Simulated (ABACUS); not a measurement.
## A series of single points on C

System: C (Fd-3m, 2 atoms in the cell).
Method: Kohn-Sham DFT of a periodic cell, PBE, PseudoDojo NC SR 0.4.1 PBE standard, no spin polarisation (ABACUS 3.10.1).

The 7 runs differ only in the geometry, by an even scaling of the cell at fixed fractional positions. The structure derives from an entry of the Crystallography Open Database.

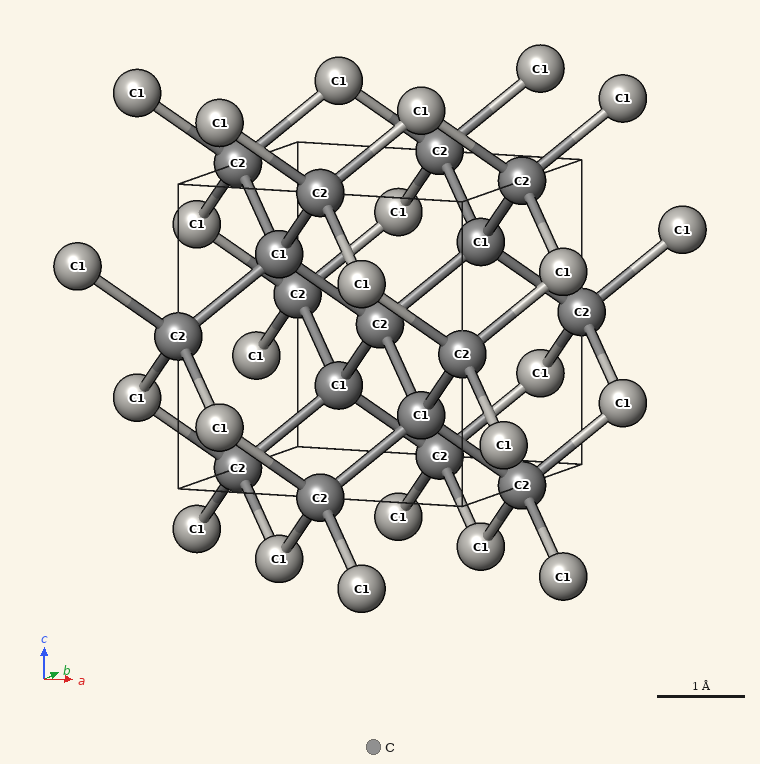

Figure 1. The structure of run 4 (ball-and-stick view of the cell 4 times as large as that of the calculation, set on its symmetry axes, seen slightly off an axis; neighbours outside the cell are drawn fainter; atoms are numbered from 1 in the order of the input).

## The input of run 4
```
INPUT_PARAMETERS
suffix              C
calculation         scf
basis_type          lcao
pseudo_dir          ./
orbital_dir         ./
symmetry            1
dft_functional      pbe
ecutwfc             100
pseudo_rcut         10
nspin               1
nbands              8
ks_solver           genelpa
smearing_method     fd
smearing_sigma      0.00367493
scf_thr             1e-07
scf_nmax            100
mixing_type         broyden
mixing_beta         0.7
cal_force           1
cal_stress          1
out_mul             1
```

## File STRU of run 4
```
ATOMIC_SPECIES
C 12.0110 C.upf

NUMERICAL_ORBITAL
C_confined-atom_6au_2s2p1d.orb

LATTICE_CONSTANT
1.8897261246

LATTICE_VECTORS
0.0000000000 1.7833700000 1.7833700000
1.7833700000 0.0000000000 1.7833700000
1.7833700000 1.7833700000 0.0000000000

ATOMIC_POSITIONS
Direct

C
0.0
2
0.7500000000 0.7500000000 0.7500000000 1 1 1
0.5000000000 0.5000000000 0.5000000000 1 1 1
```

## File KPT of run 4
```
K_POINTS
0
Gamma
13 13 13 0 0 0
```

Command:
```bash
OMP_NUM_THREADS=1 mpirun -np 4 abacus > log
```

Run 2 differs from it as follows:
```diff
-0.0000000000 1.7833700000 1.7833700000
-1.7833700000 0.0000000000 1.7833700000
-1.7833700000 1.7833700000 0.0000000000
+0.0000000000 1.7592674508 1.7592674508
+1.7592674508 0.0000000000 1.7592674508
+1.7592674508 1.7592674508 0.0000000000
```

## Results, with one run withheld

| run | volume per atom (Å³) | free energy per atom, from the lowest run given (meV) | pressure (GPa) | gap on the mesh (eV) |
| --- | --- | --- | --- | --- |
| 1 | 5.332 | 43.23 | 35.59 | 4.35 |
| 2 | 5.445 | ? | ? | ? |
| 3 | 5.558 | 8.08 | 14.69 | 4.26 |
| 4 | 5.672 | 0.96 | 5.58 | 4.21 |
| 5 | 5.785 | 0.00 | −2.75 | 4.17 |
| 6 | 5.899 | 4.68 | −10.36 | 4.13 |
| 7 | 6.012 | 14.53 | −17.33 | 4.09 |

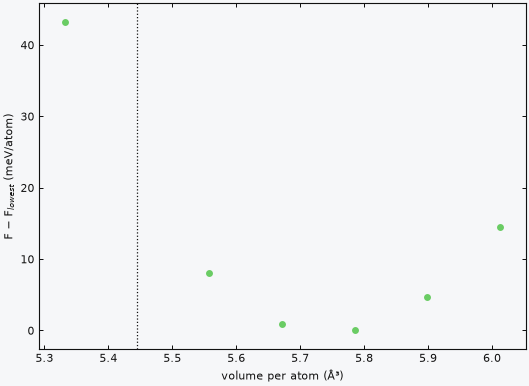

Figure 2. Free energy per atom of the runs given; the dotted line marks run 2.

Estimate the energy of run 2 from the others.

A cubic polynomial in V^(−2/3) (the Birch–Murnaghan form), fitted to the 6 runs given, misses them by at most 0.03 meV per atom. With x = V^(−2/3) − 0.31331 Å⁻², it reads F = 0.10392 + 555.83 x + 1.7238e+05 x² − 94790 x³ (meV per atom). At run 2 it gives 21.97 meV per atom, and the run itself gives 21.96. The slope of the fit gives a pressure −dF/dV of 24.74 GPa there, and the run prints 24.66 GPa. The two needn't agree exactly: the fit is approximate, and the printed stress is taken on a finite basis. The fit has its minimum at 5.746 Å³ per atom, where V d²F/dV² gives 416 GPa: the bulk modulus at this level, since symmetry fixes the shape and the positions. The gap on the mesh goes, without turning, from 4.35 eV in run 1 to 4.09 eV in run 7; run 2 has 4.30 eV. These are gaps of this functional on this mesh, which can miss the band edges; they aren't the measured gap.

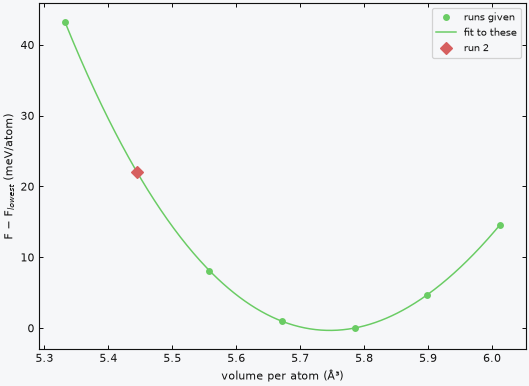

Figure 3. The fit and the withheld run.

## Some lines of the output (run 2)
```
[...]
                             Volume (A^3) = 10.8899
 E_Fermi        1.1346544957         15.4377664025
 E_Fermi        1.2095962686         16.4574015321
 E_Fermi        1.2280262535         16.7081543407
 E_Fermi        1.2286700472         16.7169136040
 E_Fermi        1.2286384439         16.7164836194
 E_Fermi        1.2286638415         16.7168291704
 E_Fermi        1.2286636983         16.7168272232
 E_KS(sigma->0) -24.0551693487       -327.2873694973
 E_Fermi        1.2286635224         16.7168248292
 final etot is -327.2873695 eV
 EFERMI = 16.716824829 eV
 TOTAL-PRESSURE: 246.608370 KBAR
 !FINAL_ETOT_IS -327.2873694972643079 eV
```

Notes: Points of doubt noted for this run: home made orbitals.

Wall-clock times with 2 atoms in the input: PBE single point, 3.2 s; PBE equation of state (6 runs), 3.1 to 4.3 s each. They ran on 4 MPI ranks of AMD EPYC 7B13 (Zen 3). This isn't a like-for-like benchmark. The hosts were shared with other jobs, which can slow a run.
